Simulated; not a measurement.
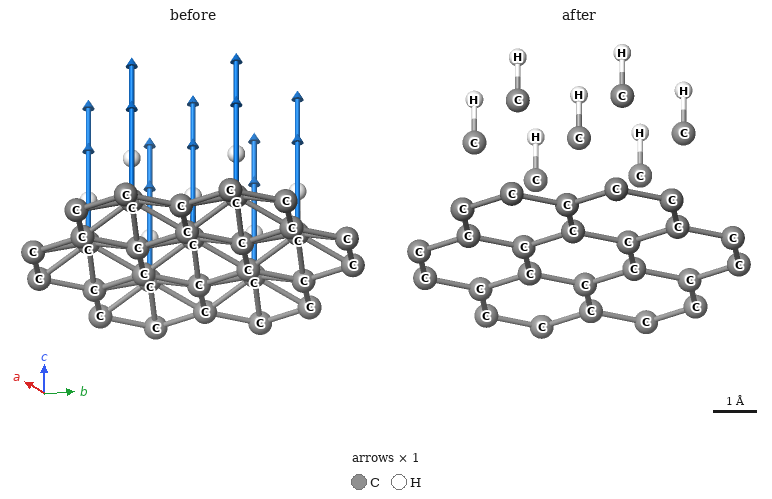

The structure of a slab of composition HC7 (cut from the Fmmm phase) before (left) and after (right) a constrained relaxation, at one scale. The blue arrows give the displacements, at their true length.

A ball-and-stick model of the atoms within 4.2 Å of the atom that moves most (axes of the 3 × 3 repeat of the cell, outlined in the plane, without the vacuum), seen from a free direction.

Case: CH put at a hollow C-C site. The slab is the (0 0 1) face of C with CH on it. 2 atoms are held fixed.

These are results of DFT PBE+D3(BJ), scalar-relativistic, plane waves, PAW, not measurements.

Input
```yaml
crystal:
  lattice:
    - [2.4656258772, 0.0, 0.0]
    - [-1.2328129386, 2.1341717661, 0.0]
    - [0.0, 0.0, 26.8842702874]
  atoms:
    - { symbol: C, position: [0.6666996623, 0.3333993245, 0.3161700098] }
    - { symbol: C, position: [0.3333003378, 0.6666006755, 0.3161700098] }
    - { symbol: C, position: [0.1666996622, 0.3333993245, 0.4423454688] }
    - { symbol: C, position: [0.8333003378, 0.6666006755, 0.4423454688] }
    - { symbol: C, position: [0.6666996623, 0.3333993245, 0.5685209278] }
    - { symbol: C, position: [0.3333003378, 0.6666006755, 0.5685209278] }
    - { symbol: C, position: [1.0, 1.0, 0.5886070225], spin: 1.0 }
    - { symbol: H, position: [1.0, 1.0, 0.6295231414] }
basis:
  ecutwfc: 420
kpoints:
  mp_grid: { grid: [12, 12, 1] }
hamiltonian:
  xc: pbe
  dispersion: d3bj
scf:
  occupations: { method: gaussian, width: 0.05 }
output:
  forces: true
  eigenvalues: true
  populations: true
  write_density: true
  write_potential: true
  elf: true
  volumetric_format: npy
magnetization:
  spin_polarized: true
relax:
  adjacent_minimum: "off"
  f_tol: 0.03
  max_steps: 70
  constraints: [{ sites: [0, 1] }]
efield:
  axis: 3
  dipole_correction: true
  ramp_width: 0.04
```

Run as
```bash
dft run input.yaml --threads 1 --pin off --max-ram 2560MiB --backend cpu --events-out ev --progress --plain --runs-dir out
```

Describe what moved and what it gained.

Answer. The largest moves, 2.64 Å, are those of C7 and H8. H8 goes along the normal (+c). By element the largest moves are H 2.64 Å, C 2.62 Å. The cell doesn't change. Some distances before and after: C5–C7 1.522 → 3.444 Å, C7–H8 1.100 → 1.123 Å. Near contacts open: C5–C7 (1.52 → 3.44 Å), C6–C7 (1.52 → 3.44 Å). After 17 accepted moves (19 points after the start) the energy has fallen by 10.018 eV per cell of the calculation. Largest force component left free by the constraints: 11 eV/Å at the start, 0.014 eV/Å at the end. The line search rejected the trial step at point 15 of the run, counted from 0. 1 step only repeated the SCF at the same geometry. The program noted that the starting moments weren't kept. The run may lie on a higher electronic state than the lowest, so the end point isn't shown to be the ground-state structure.

Limits of the set-up: the periodic images lie only 2.5 Å apart, so the values are limited by the cell's size.

Time and hardware: the PBE+D3(BJ) relaxation behind this (8 atoms in its input) needed 13 min of wall time on one thread of AMD EPYC 7B13 (Zen 3), with a peak memory of 0.64 GiB. The host was shared with other jobs. The program was a development build.
